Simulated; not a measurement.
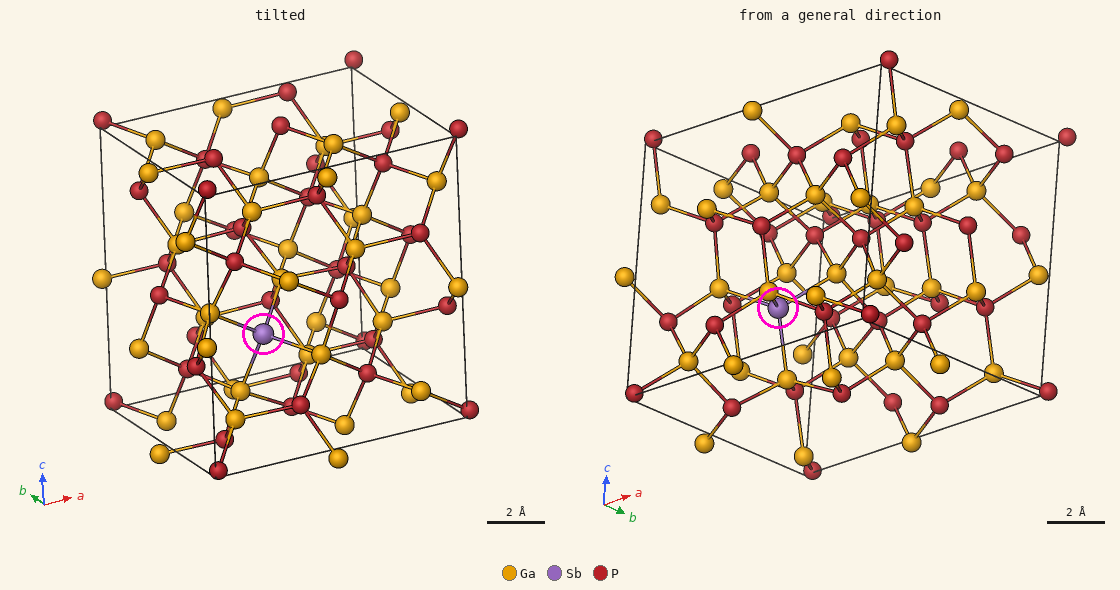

The image is a ball-and-stick drawing of a crystal, viewed slightly off an axis and from a general direction. The edges of the supercell are marked. The host is GaP, in a cell of 48 sites, and the cell is neutral. A ring marks the defect's site.

### How does this supercell depart from the perfect host?

Antimony on a phosphorus site (a substitutional impurity). It is bonded to four Ga in a tetrahedral arrangement at about 2.6 Å.

The atoms were relaxed in the host's cell with DFT PBE, scalar-relativistic, plane waves, PAW.

The PBE relaxation behind this (48 atoms in its input) took 68 s of wall time on 4 threads of Intel Xeon 6975P-C (Granite Rapids), with a peak memory of 2.8 GiB. The machine was shared with other jobs. The program was a development build.
